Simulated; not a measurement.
Ti₃C₂: geometry relaxation (part 2 of 2)

The same run, continued: Ti₃C₂ (P6₃/mmc, 10 atoms in the cell); DFT r2SCAN, scalar-relativistic, plane waves, PAW, no spin polarisation; cutoff 500 eV, 12×12×4 k-mesh, Gaussian smearing of 0.1 eV. The structure derives from a Materials Project entry. It belongs to a series of runs on one base structure; here: volume × 0.94, shape and atoms relaxed.

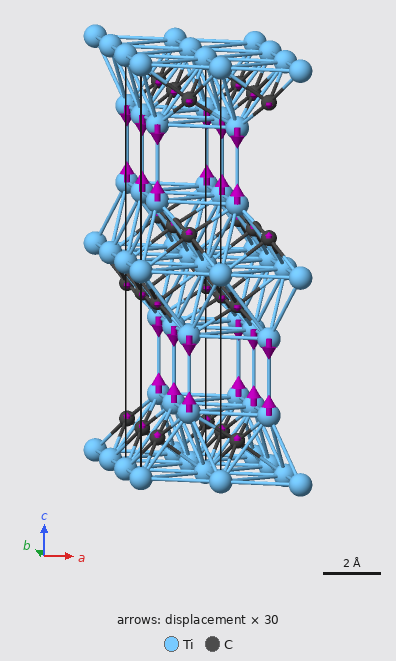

Fig. 1: The starting structure with the displacements (without the part carried along by the change of the cell) as pink arrows, magnified 30 times (ball-and-stick view of the cell of the calculation, repeated 2 × 3 × 1, seen slightly off an axis). Over 4 geometry steps the energy falls by 2.2 meV per atom. The largest force component goes from 0.46 to 0.0013 eV/Å. Pressure: 12.38 GPa at the start and 10.42 GPa at the end. The largest moves relative to the cell, 0.025 Å, are those of Ti1, Ti2, Ti3 and Ti4. By element the largest moves are Ti 0.025 Å, C 0.007 Å. The drawn cell changes at constant volume: a = b 3.005 → 3.009 Å (+0.1 %), c 14.772 → 14.739 Å (−0.2 %). Distances before and after: Ti1–Ti4 2.733 → 2.677 Å, Ti1–Ti5 2.902 → 2.919 Å, Ti1–C7 2.028 → 2.038 Å, Ti5–C10 2.154 → 2.158 Å. The space group stays P6_3/mmc (No. 194). A last SCF at the same geometry on a re-selected plane-wave basis shifts the energy by +0.0 meV per atom. (Atoms are counted from 1 in the order of the input.)

```
basis re-selected at this cell: Δ(F+E_penalty+E_count) = +6.074e-6 eV, ΔP = -0.001 GPa vs the last step (what re-selecting the basis moved, of the pressure what is left beyond the Pulay correction that the steps carried, after the strain that the cell walked since its last selection, with what the two solves' SCF thresholds leave and, on support functions, any second-order correction that the steps lacked; it is no measure of the basis error at this ecutwfc). This SCF's stress stands 2.77e-2 GPa from its target on what of the cell is left free (relax.cell.stress_tol is 1.00e-1 GPa) and its largest allowed force component is 1.33e-3 eV/Å (relax.f_tol is 1.00e-2 eV/Å): within both
SCF converged after 4 iterations
Free energy (F): -16040.915356 eV
Harris-Foulkes:  -16040.915356 eV  (|F-HF|=9.64e-11)
Internal energy: -16040.904860 eV  (E = F + TS)
E sigma→0 (E₀):  -16040.910108 eV
Entropy (-TS):   -0.010496 eV (-1.050 meV/atom)
Fermi energy:    14.767332 eV
--- Per-component energies (eV) ---
  E_band       = -847.705754
  E_kinetic    = 2015.610209
  E_local      = -5323.888814  (includes V_loc(G=0)·N_el)
  E_nonlocal   = 142.328946
  E_hartree    = 2214.665291
  E_xc         = -759.569523
  E_vxc        = -1075.644567  (∫ρ·V_xc dr)
  E_paw        = -6741.685085  (= ΣΔE_a)
  E_vpaw       = -1104.267643  (= ΣTr[D̂ρ^β])
  E_aug_tail   = 0.000584  (compensation charges beyond the density's cutoff)
  E_vtau       = 68.824571  (kinetic-family band-sum trace: ∫τ·v_τ [+ j·A + Jᵃ·Aᵃ] dr)
  E_ewald      = -7586.746630
  E_core_change = -1.619838  (= ΣΔE_core)
  E_smearing   = -0.010496  (= −TS)
  E_closure    = 0.000000  (closes the sum)
  Σ components = -16040.915356   (vs F -16040.915356, Δ=0.00e0)
--- Forces (eV/Å), atoms counted from 1 ---
  atom   1  Ti     0.00000000    -0.00000000    -0.00000896
  atom   2  Ti    -0.00000000     0.00000000    -0.00000896
  atom   3  Ti    -0.00000000     0.00000000     0.00000896
  atom   4  Ti     0.00000000    -0.00000000     0.00000896
  atom   5  Ti    -0.00000000    -0.00000000     0.00000000
  atom   6  Ti    -0.00000000    -0.00000000     0.00000000
  atom   7  C     -0.00000000     0.00000000    -0.00132953
  atom   8  C      0.00000000    -0.00000000    -0.00132953
  atom   9  C     -0.00000000     0.00000000     0.00132953
  atom  10  C      0.00000000    -0.00000000     0.00132953
  max |Σ_I F_I| component: 4.63e-17 eV/Å
--- Stress (GPa, compression-positive) ---
       10.402245       0.000000      -0.000000
        0.000000      10.402245       0.000000
       -0.000000       0.000000      10.443754
  P = ⅓ Tr σ = 10.4161 GPa (104.161 kbar)
--- Band table (eV; the first three rows and the last of 57) ---
  k-point 0: bands = ["-44.6018", "-44.5905", "-44.5525", "-44.5372", "-44.3925", "-44.3885", "-20.2763", "-20.1407", "-20.0327", "-19.7683", "-19.6045", "-19.5602", "-19.5602", "-19.5553", "-19.5553", "-19.5252", "-19.5252", "-19.5189", "-19.5189", "-19.4750", "-19.3896", "-19.3896", "-19.3882", "-19.3882", "1.5213", "1.6198", "3.0504", "3.2297", "8.1772", "8.6994", "10.4728", "11.3655", "11.3655", "11.4256", "11.4256", "11.5996", "12.3918", "12.6161", "12.6161", "12.7530", "12.7530", "12.8941", "14.8788", "15.2012", "15.2012", "15.2876", "15.3927", "15.3927", "16.0950", "16.0950", "16.1428", "16.1428", "16.4856", "16.4856"]
  k-point 1: bands = ["-44.6005", "-44.5926", "-44.5498", "-44.5391", "-44.3919", "-44.3891", "-20.2644", "-20.1790", "-19.9820", "-19.8119", "-19.5727", "-19.5595", "-19.5595", "-19.5561", "-19.5561", "-19.5241", "-19.5241", "-19.5197", "-19.5197", "-19.4875", "-19.3894", "-19.3894", "-19.3884", "-19.3884", "1.5346", "1.6041", "3.0775", "3.2041", "8.2396", "8.6023", "10.6254", "11.3737", "11.3737", "11.3836", "11.4161", "11.4161", "12.5321", "12.6364", "12.6364", "12.7331", "12.7331", "12.8548", "14.9348", "15.2230", "15.2230", "15.2240", "15.3555", "15.3555", "16.1426", "16.1426", "16.1643", "16.1643", "16.4782", "16.4782"]
  k-point 2: bands = ["-44.5969", "-44.5969", "-44.5441", "-44.5441", "-44.3905", "-44.3905", "-20.2301", "-20.2301", "-19.8956", "-19.8956", "-19.5579", "-19.5579", "-19.5579", "-19.5579", "-19.5228", "-19.5228", "-19.5218", "-19.5218", "-19.5218", "-19.5218", "-19.3888", "-19.3888", "-19.3888", "-19.3888", "1.5682", "1.5682", "3.1416", "3.1416", "8.4051", "8.4051", "10.9838", "10.9838", "11.3943", "11.3943", "11.3943", "11.3943", "12.6849", "12.6849", "12.6849", "12.6849", "12.7315", "12.7315", "15.0757", "15.0757", "15.2822", "15.2822", "15.2822", "15.2822", "16.1917", "16.1917", "16.1917", "16.1917", "16.5252", "16.5252"]
  k-point 56: bands = ["-44.5197", "-44.5197", "-44.4685", "-44.4685", "-44.3337", "-44.3337", "-20.0773", "-20.0773", "-19.9338", "-19.9338", "-19.9252", "-19.9252", "-19.8762", "-19.8762", "-19.8211", "-19.8211", "-19.7882", "-19.7882", "-19.6488", "-19.6488", "-19.5741", "-19.5741", "-19.5414", "-19.5414", "3.9292", "3.9292", "3.9412", "3.9412", "9.5680", "9.5680", "10.3248", "10.3248", "10.4958", "10.4958", "10.7414", "10.7414", "11.3675", "11.3675", "11.5963", "11.5963", "13.4331", "13.4331", "13.9432", "13.9432", "15.4336", "15.4336", "15.5300", "15.5300", "16.2462", "16.2462", "17.2775", "17.2775", "17.5635", "17.5635"]
--- Relaxed structure (5 steps of the walk, 5 accepted, 1 SCFs on fresh bases) ---
  F+E_penalty+E_count = -16040.91535599 eV   max|allowed force component| = 1.330e-3 eV/Å   (the final SCF, on the basis selected at the relaxed cell)
  cell:  # Å, volume = 115.5470 Å³
    - [3.0087429301543414, 2.8899676082287115e-11, -2.376757612589052e-34]
    - [-1.5043714651021987, 2.605647810956039, 7.36337621991275e-34]
    - [-1.1681833849218006e-33, 3.504550154765402e-33, 14.73865453455805]
  atoms:
    - { symbol: Ti, position: [0.3333333333333332, 0.6666666666666664, 0.8408050734985846] }
    - { symbol: Ti, position: [0.6666666666666665, 0.3333333333333332, 0.34080507349858463] }
    - { symbol: Ti, position: [0.6666666666666665, 0.3333333333333332, 0.15919492650141528] }
    - { symbol: Ti, position: [0.3333333333333332, 0.6666666666666664, 0.659194926501415] }
    - { symbol: Ti, position: [2.0604766710223267e-34, 1.322681501984424e-34, -2.71572156748393e-20] }
    - { symbol: Ti, position: [-1.6683817265519954e-35, 7.334870147496749e-34, 0.4999999999999999] }
    - { symbol: C, position: [0.6666666666666665, 0.3333333333333332, 0.9131263860219563] }
    - { symbol: C, position: [0.3333333333333332, 0.6666666666666664, 0.41312638602195617] }
    - { symbol: C, position: [0.6666666666666665, 0.3333333333333332, 0.5868736139780433] }
    - { symbol: C, position: [0.3333333333333332, 0.6666666666666664, 0.08687361397804363] }
```

**Trajectory as extended XYZ (Å, eV, eV/Å), 6 frames, from step=1 to step=6**
```
10
Lattice="3.0054 0.0000 0.0000 -1.5027 2.6027 0.0000 0.0000 0.0000 14.7716" Properties=species:S:1:pos:R:3:forces:R:3 step=1 energy=-16040.89333 pressure_GPa=12.38
Ti    0.0000    1.7352   12.4451    0.0000   0.0000  -0.4562
Ti    1.5027    0.8676    5.0593    0.0000   0.0000  -0.4562
Ti    1.5027    0.8676    2.3265    0.0000   0.0000   0.4562
Ti    0.0000    1.7352    9.7123    0.0000   0.0000   0.4562
Ti    0.0000    0.0000    0.0000    0.0000   0.0000   0.0000
Ti    0.0000    0.0000    7.3858    0.0000   0.0000   0.0000
C     1.5027    0.8676   13.4958    0.0000   0.0000   0.0790
C     0.0000    1.7352    6.1100    0.0000   0.0000   0.0790
C     1.5027    0.8676    8.6616    0.0000   0.0000  -0.0790
C     0.0000    1.7352    1.2758    0.0000   0.0000  -0.0790
10
Lattice="3.0094 0.0000 0.0000 -1.5047 2.6063 0.0000 0.0000 0.0000 14.7318" Properties=species:S:1:pos:R:3:forces:R:3 step=2 energy=-16040.91276 pressure_GPa=10.04
Ti    0.0000    1.7375   12.3804    0.0000   0.0000   0.0540
Ti    1.5047    0.8688    5.0145    0.0000   0.0000   0.0540
Ti    1.5047    0.8688    2.3514    0.0000   0.0000  -0.0540
Ti    0.0000    1.7375    9.7173    0.0000   0.0000  -0.0540
Ti    0.0000    0.0000    0.0000    0.0000   0.0000   0.0000
Ti    0.0000    0.0000    7.3659    0.0000   0.0000   0.0000
C     1.5047    0.8688   13.4436    0.0000   0.0000   0.1162
C     0.0000    1.7375    6.0777    0.0000   0.0000   0.1162
C     1.5047    0.8688    8.6541    0.0000   0.0000  -0.1162
C     0.0000    1.7375    1.2882    0.0000   0.0000  -0.1162
10
Lattice="3.0089 0.0000 0.0000 -1.5045 2.6058 0.0000 0.0000 0.0000 14.7368" Properties=species:S:1:pos:R:3:forces:R:3 step=3 energy=-16040.91515 pressure_GPa=10.46
Ti    0.0000    1.7372   12.3909    0.0000   0.0000  -0.0232
Ti    1.5045    0.8686    5.0225    0.0000   0.0000  -0.0232
Ti    1.5045    0.8686    2.3458    0.0000   0.0000   0.0232
Ti    0.0000    1.7372    9.7142    0.0000   0.0000   0.0232
Ti    0.0000    0.0000    0.0000    0.0000   0.0000   0.0000
Ti    0.0000    0.0000    7.3684    0.0000   0.0000   0.0000
C     1.5045    0.8686   13.4543    0.0000   0.0000   0.0461
C     0.0000    1.7372    6.0859    0.0000   0.0000   0.0461
C     1.5045    0.8686    8.6508    0.0000   0.0000  -0.0461
C     0.0000    1.7372    1.2825    0.0000   0.0000  -0.0461
10
Lattice="3.0085 0.0000 0.0000 -1.5043 2.6054 0.0000 0.0000 0.0000 14.7410" Properties=species:S:1:pos:R:3:forces:R:3 step=4 energy=-16040.91534 pressure_GPa=10.46
Ti    0.0000    1.7370   12.3948    0.0000   0.0000  -0.0123
Ti    1.5043    0.8685    5.0242    0.0000   0.0000  -0.0123
Ti    1.5043    0.8685    2.3463    0.0000   0.0000   0.0123
Ti    0.0000    1.7370    9.7168    0.0000   0.0000   0.0123
Ti    0.0000    0.0000    0.0000    0.0000   0.0000   0.0000
Ti    0.0000    0.0000    7.3705    0.0000   0.0000   0.0000
C     1.5043    0.8685   13.4600    0.0000   0.0000   0.0123
C     0.0000    1.7370    6.0895    0.0000   0.0000   0.0123
C     1.5043    0.8685    8.6516    0.0000   0.0000  -0.0123
C     0.0000    1.7370    1.2810    0.0000   0.0000  -0.0123
10
Lattice="3.0087 0.0000 0.0000 -1.5044 2.6056 0.0000 0.0000 0.0000 14.7387" Properties=species:S:1:pos:R:3:forces:R:3 step=5 energy=-16040.91536 pressure_GPa=10.42
Ti    0.0000    1.7371   12.3923    0.0000   0.0000   0.0000
Ti    1.5044    0.8685    5.0230    0.0000   0.0000   0.0000
Ti    1.5044    0.8685    2.3463    0.0000   0.0000   0.0000
Ti    0.0000    1.7371    9.7156    0.0000   0.0000   0.0000
Ti    0.0000    0.0000    0.0000    0.0000   0.0000   0.0000
Ti    0.0000    0.0000    7.3693    0.0000   0.0000   0.0000
C     1.5044    0.8685   13.4583    0.0000   0.0000  -0.0013
C     0.0000    1.7371    6.0889    0.0000   0.0000  -0.0013
C     1.5044    0.8685    8.6497    0.0000   0.0000   0.0013
C     0.0000    1.7371    1.2804    0.0000   0.0000   0.0013
10
Lattice="3.0087 0.0000 0.0000 -1.5044 2.6056 0.0000 0.0000 0.0000 14.7387" Properties=species:S:1:pos:R:3:forces:R:3 step=6 energy=-16040.91536 pressure_GPa=10.42
Ti    0.0000    1.7371   12.3923    0.0000   0.0000   0.0000
Ti    1.5044    0.8685    5.0230    0.0000   0.0000   0.0000
Ti    1.5044    0.8685    2.3463    0.0000   0.0000   0.0000
Ti    0.0000    1.7371    9.7156    0.0000   0.0000   0.0000
Ti    0.0000    0.0000    0.0000    0.0000   0.0000   0.0000
Ti    0.0000    0.0000    7.3693    0.0000   0.0000   0.0000
C     1.5044    0.8685   13.4583    0.0000   0.0000  -0.0013
C     0.0000    1.7371    6.0889    0.0000   0.0000  -0.0013
C     1.5044    0.8685    8.6497    0.0000   0.0000   0.0013
C     0.0000    1.7371    1.2804    0.0000   0.0000   0.0013
```

This output came from the following input.

**Input**
```yaml
crystal:
  lattice:
    - [3.0053885295, 0.0, 0.0]
    - [-1.5026942648, 2.6027428148, 0.0]
    - [0.0, 0.0, 14.7715733683]
  atoms:
    - { symbol: Ti, position: [0.3333333333, 0.6666666667, 0.8425038905] }
    - { symbol: Ti, position: [0.6666666667, 0.3333333333, 0.3425038905] }
    - { symbol: Ti, position: [0.6666666667, 0.3333333333, 0.1574961095] }
    - { symbol: Ti, position: [0.3333333333, 0.6666666667, 0.6574961095] }
    - { symbol: Ti, position: [0.0, 0.0, 0.0] }
    - { symbol: Ti, position: [0.0, 0.0, 0.5] }
    - { symbol: C, position: [0.6666666667, 0.3333333333, 0.9136328111] }
    - { symbol: C, position: [0.3333333333, 0.6666666667, 0.4136328111] }
    - { symbol: C, position: [0.6666666667, 0.3333333333, 0.5863671889] }
    - { symbol: C, position: [0.3333333333, 0.6666666667, 0.0863671889] }
basis:
  ecutwfc: 500
kpoints:
  mp_grid: { grid: [12, 12, 4] }
hamiltonian:
  xc: r2scan
scf:
  occupations: { method: gaussian, width: 0.1 }
output:
  forces: true
  stress: true
  eigenvalues: true
relax:
  adjacent_minimum: "off"
  f_tol: 0.01
  max_steps: 30
  cell: { stress_tol: 0.1, fix: [volume] }
```

Launched with:
```bash
dft run input.yaml --threads 2 --pin off --max-ram 5120MiB --backend cpu --events-out ev --progress --plain --runs-dir out
```

**Results in brief**

- outcome: converged
- space group (tolerance 0.01 Å): P6₃/mmc (194)
- electrons treated: 88
- free energy: −16040.9154 eV
- Fermi energy: 14.767 eV
- gap on the k-point mesh: none (metallic)
- pressure: 10.42 GPa
- final volume: 115.55 Å³
- largest force (length of the vector) at the end: 0.001 eV/Å
- final cell: a = 3.009 Å, b = 3.009 Å, c = 14.739 Å, α = 90.00°, β = 90.00°, γ = 120.00°
- hardware: 2 threads of Intel Xeon @ 2.50GHz (Skylake/Cascade Lake), 189 GiB of memory available, shared host
- wall time: 3.8 min (CPU time 7.4 min)
- peak memory: 0.92 GiB

The cell is under a pressure of 10.4 GPa at this level, so it is not at its volume of zero pressure.
